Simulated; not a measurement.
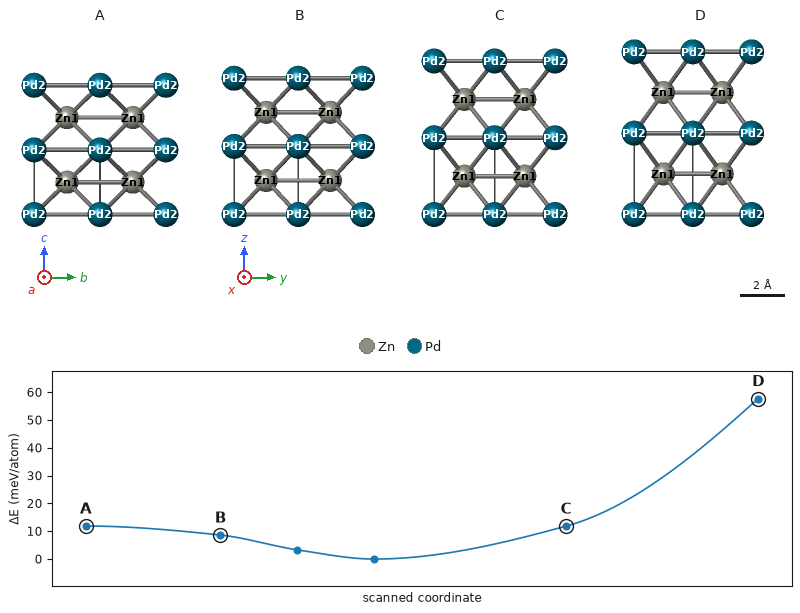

A scan of crystalline ZnPd (P4/mmm) along one coordinate. x, y and z are the Cartesian axes of the input. The picture is a ball-and-stick view of the cell of the calculation, repeated 2 × 2 × 2 with one cell outlined, seen along the a axis.

The calculation used DFT PBE, scalar-relativistic, plane waves, PAW. Set-up: plane-wave cutoff 420 eV; k-point mesh 18 × 18 × 16; occupations gaussian; smearing width 0.15 eV; no spin polarisation. Energies (free energies at the smearing named) are counted from the cell as listed in its source, which wasn't relaxed.

**Which coordinate changes from frame to frame?**

The ratio of the cell's length along z to its lengths across, counted as 1 for the reference, is changed at fixed volume (a c/a path), with the atoms kept at their fractional coordinates. In the frames the relative ratio is 0.85 (A), 0.92 (B), 1.10 (C), 1.20 (D). Of the computed points the lowest is at the relative ratio 1.00, 0.0 meV/atom. The unrelaxed reference is under a pressure of 3.9 GPa. The distortion keeps the space group P4/mmm. At the relative ratio 1.20 the cell of the drawing goes a 2.899 → 2.728 Å, b 2.899 → 2.728 Å, c 3.346 → 3.778 Å.

Timing: 6 of the runs behind this (PBE single point; inputs of 2 atoms) took 7.4 to 8.5 s of wall time each (median 7.7 s), on one thread (processor not recorded). The program was a development build.
